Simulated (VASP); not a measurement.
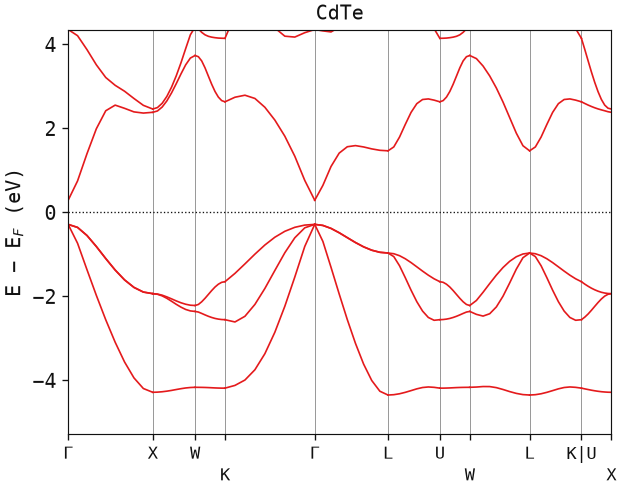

Band structure of zincblende CdTe, space group F-43m, 2 atoms in the primitive cell (cubic a = 6.625 Å). Computed with VASP 6.6.1: PBE, VASP PAW PBE potentials, release 64 (Cd, Te), no spin polarisation, no spin-orbit coupling, 12×12×12 k mesh, 520 eV cutoff, Gaussian smearing of 0.02 eV. Energies are counted from the Fermi level, put mid-gap where there is a gap.

The bands leave a gap. The gap along this path is 0.57 eV and direct: both edges lie at Γ. Three bands meet at the valence-band top at Γ: it is triply degenerate (spin aside). The top valence band spans 1.9 eV and the lowest conduction band 3.4 eV. The direct gaps are 0.57 eV at Γ, 5.95 eV at W and 4.28 eV at K.

Spin-orbit coupling is left out, which matters for Te. LDA, GGA and most meta-GGA functionals understate gaps. The cell was derived from a database entry in an earlier step, so it needn't be the measured one.

Run time: the PBE band structure behind this (2 atoms in its input) took 39 s (wall time) on one MPI rank of Intel Xeon 6975P-C (Granite Rapids). The command was `mpirun -np 1 vasp_std > vasp.out`. The host was shared with other jobs, which can slow a run.
